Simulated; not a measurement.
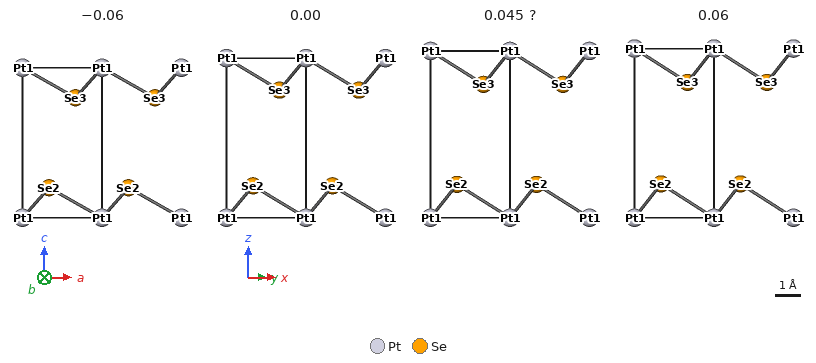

A scan of crystalline PtSe2 (P-3m1): the cell is strained along z alone, with the atoms kept at their fractional coordinates. x, y and z are the Cartesian axes of the input. The picture is a ball-and-stick view of the cell of the calculation, repeated 2 × 2 × 1 with one cell outlined, seen along the b axis.

All numbers below come from DFT PBE, scalar-relativistic, plane waves, PAW. (plane-wave cutoff 420 eV; k-point mesh 12 × 12 × 4; occupations gaussian; smearing width 0.05 eV; no spin polarisation). Energies (free energies at the smearing named) are counted from the relaxed crystal.

| strain | energy change (meV/atom) |
| --- | --- |
| −0.0600 | 24.1 |
| −0.0450 | 13.4 |
| −0.0300 | 5.9 |
| −0.0150 | 1.5 |
| 0.0000 | 0.0 |
| 0.0150 | 1.4 |
| 0.0300 | 5.7 |
| 0.0450 | ? |
| 0.0525 | 17.1 |
| 0.0600 | 22.1 |

Q: Fill in the missing row.

A: A straight line between the two neighbours gives 13.3 meV/atom. A cubic through the four nearest rows (0.0150, 0.0300, 0.0525, 0.0600) gives, with Lagrange weights, (−0.0667)(1.4) + (0.3333)(5.7) + (1.0667)(17.1) + (−0.3333)(22.1) = 12.7 meV/atom. The calculation gives 12.6 meV/atom, so the cubic is 0.1 meV/atom too high and the straight line 0.7 meV/atom too high, as the curve bends upwards here.

The whole profile:

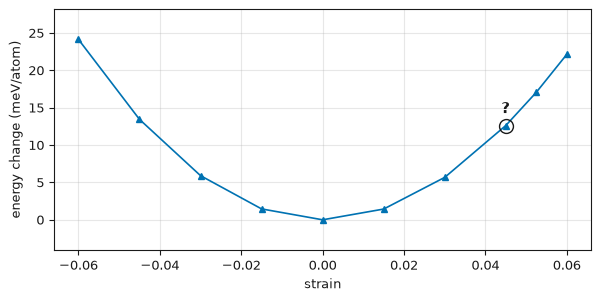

Limits of the set-up: without a dispersion correction the spacing of layers or molecules that only dispersion holds together is unreliable.

Timing: 10 of the runs behind this (PBE single point; inputs of 3 atoms) took 6.8 to 9.5 s of wall time each (median 7.1 s), on one thread of Intel Xeon Platinum 8259CL (Skylake/Cascade Lake). Launch command: `dft run input.yaml --threads 1 --pin off --max-ram 2560MiB --backend cpu --events-out ev --progress --plain --runs-dir out`. The hosts were shared, and the program was a development build.
